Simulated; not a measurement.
# Calculations on KNaCl₂

### A change

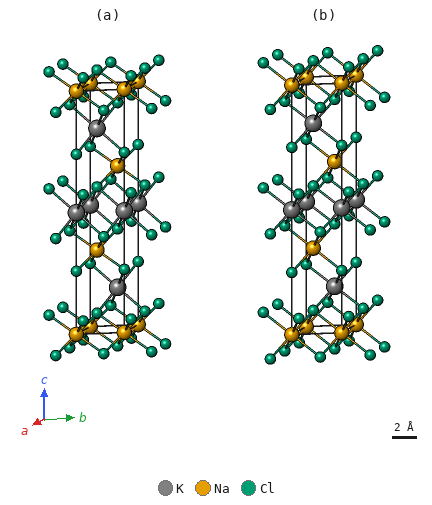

Left: a symmetric starting cell of KNaCl$_{2}$. Right: the same structure after one change, at the same scale. The picture is a ball-and-stick view of the conventional cell (3 times the calculation's cell), seen slightly off an axis. Lengths and directions refer to the drawn axes.

These are results of DFT PBEsol, scalar-relativistic, plane waves, PAW, not measurements. Settings: plane-wave cutoff 420 eV; k-point mesh 6 × 6 × 6; occupations gaussian; smearing width 0.02 eV; no spin polarisation.

Q: What distinguishes the right structure from the left one?

A: The cell is strained by +2.6 % along c and +4.1 % across it (volume +11.2 %) and the Cl atoms are displaced by 0.22 Å relative to the cell. No relaxation follows. The starting cell wasn't computed here and needn't be at equilibrium, so pressure and forces aren't due to the change alone.

Q: How do the computed properties respond?

A: The pressure is −1.4 GPa (not all of it need come from the change, since the unchanged cell can be under pressure at this level too). The principal stresses (compression positive) are −1.5 GPa along c and −1.4 GPa across it. The largest forces, 0.46 eV/Å, act on 2 Cl atoms of the calculation's cell. The forces point straight back along the displacements (cosine −1.00). Some distances before and after: Cl–Na 2.858 → 3.085 Å, Cl–K 3.091 → 3.069 Å. The space group stays R-3m (No. 166).

### A change

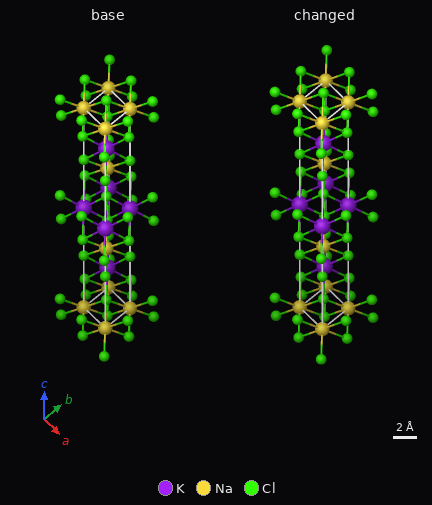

Left: a symmetric starting cell of KNaCl$_{2}$. Right: the same structure after one change, at the same scale. The picture is a ball-and-stick view of the conventional cell (3 times the calculation's cell), seen from a free direction. Lengths and directions refer to the drawn axes.

These are results of an electronic-structure code, DFT PBEsol, scalar-relativistic, plane waves, PAW, not measurements. Settings: plane-wave cutoff 420 eV; k-point mesh 6 × 6 × 6; occupations gaussian; smearing width 0.02 eV; no spin polarisation.

Which change leads from the left to the right?

The cell is strained by +3.3 % along c and +4.8 % across it (volume +13.5 %) and the Cl atoms are displaced by 0.09 Å relative to the cell. No relaxation follows. The starting cell wasn't computed here and needn't be at equilibrium, so pressure and forces aren't due to the change alone.

How do the computed properties respond?

The pressure is −2.0 GPa (not all of it need come from the change, since the unchanged cell can be under pressure at this level too). The largest forces, 0.12 eV/Å, act on 2 Cl atoms of the calculation's cell. The forces point straight back along the displacements (cosine −1.00). Some distances before and after: Cl–Na 2.858 → 3.031 Å, Cl–K 3.091 → 3.167 Å. The space group stays R-3m (No. 166).

### Distortion

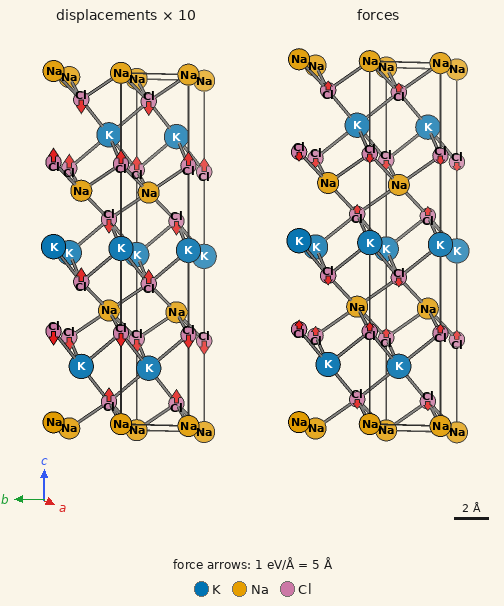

Left: a symmetric starting cell of KNaCl$_{2}$, with red arrows for the displacements applied to it (without the part that the change of the cell carries along). Right: the displaced structure with the computed forces. Besides, the cell is strained by +3.3 % along c and +4.8 % across it (volume +13.5 %). The picture is a ball-and-stick view of the conventional cell (3 times the calculation's cell), repeated 1 × 2 × 1 with one cell outlined, seen from a free direction. Lengths and directions refer to the drawn axes.

All numbers below come from DFT PBEsol, scalar-relativistic, plane waves, PAW. Settings: plane-wave cutoff 420 eV; k-point mesh 6 × 6 × 6; occupations gaussian; smearing width 0.02 eV; no spin polarisation.

How do the forces relate to the distortion?

Answer. The Cl atoms are displaced by 0.09 Å relative to the cell. No relaxation follows. The starting cell wasn't computed here and needn't be at equilibrium, so pressure and forces aren't due to the change alone. The pressure is −2.0 GPa (not all of it need come from the change, since the unchanged cell can be under pressure at this level too). The largest forces, 0.12 eV/Å, act on 2 Cl atoms of the calculation's cell. The forces point straight back along the displacements (cosine −1.00). Near-neighbour distances before and after: Cl–Na 2.858 → 3.031 Å, Cl–K 3.091 → 3.167 Å. The space group stays R-3m (No. 166).

### Distortion

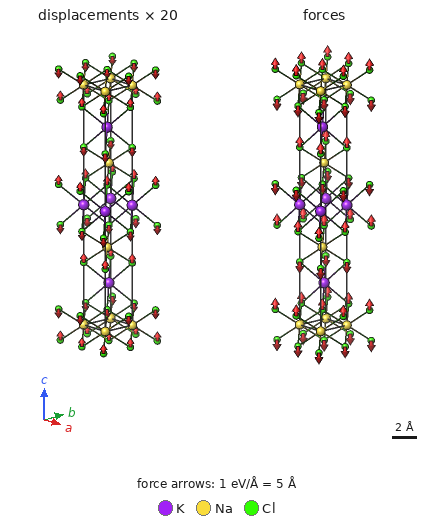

Left: a symmetric starting cell of KNaCl2, with red arrows for the displacements applied to it (without the part that the change of the cell carries along). Right: the displaced structure with the computed forces. Besides, the cell is strained by +0.1 % along c and −2.9 % across it (volume −5.5 %). Style: ball-and-stick. Shown: the conventional cell (3 times the calculation's cell), slightly off an axis. Lengths and directions refer to the drawn axes.

Method: DFT LDA, scalar-relativistic, plane waves, PAW. Set-up: plane-wave cutoff 420 eV; k-point mesh 6 × 6 × 6; occupations gaussian; smearing width 0.02 eV; no spin polarisation.

Q: Where do the forces point?

A: The Cl atoms are displaced by 0.04 Å relative to the cell. No relaxation follows. The starting cell wasn't computed here and needn't be at equilibrium, so pressure and forces aren't due to the change alone. The pressure is −0.9 GPa (not all of it need come from the change, since the unchanged cell can be under pressure at this level too). The principal stresses (compression positive) are −1.5 GPa along c and −0.6 GPa across it. The largest forces, 0.21 eV/Å, act on 2 Cl atoms of the calculation's cell. The forces point straight back along the displacements (cosine −1.00). Among the bonded contacts that change: Cl–Na 2.858 → 2.778 Å, Cl–K 3.091 → 3.066 Å. The space group stays R-3m (No. 166).

Wall time of the runs with 4 atoms in the input: PBEsol single point (2 runs), 7.6 to 9.1 s each; LDA single point, 8.6 s. They ran on one thread (processor not recorded). Launch command: `dft run input.yaml --threads 1 --pin off --max-ram 1331MiB --backend cpu --events-out ev --progress --plain --runs-dir out`. The times give a sense of scale, and aren't a controlled comparison. The program was a development build.
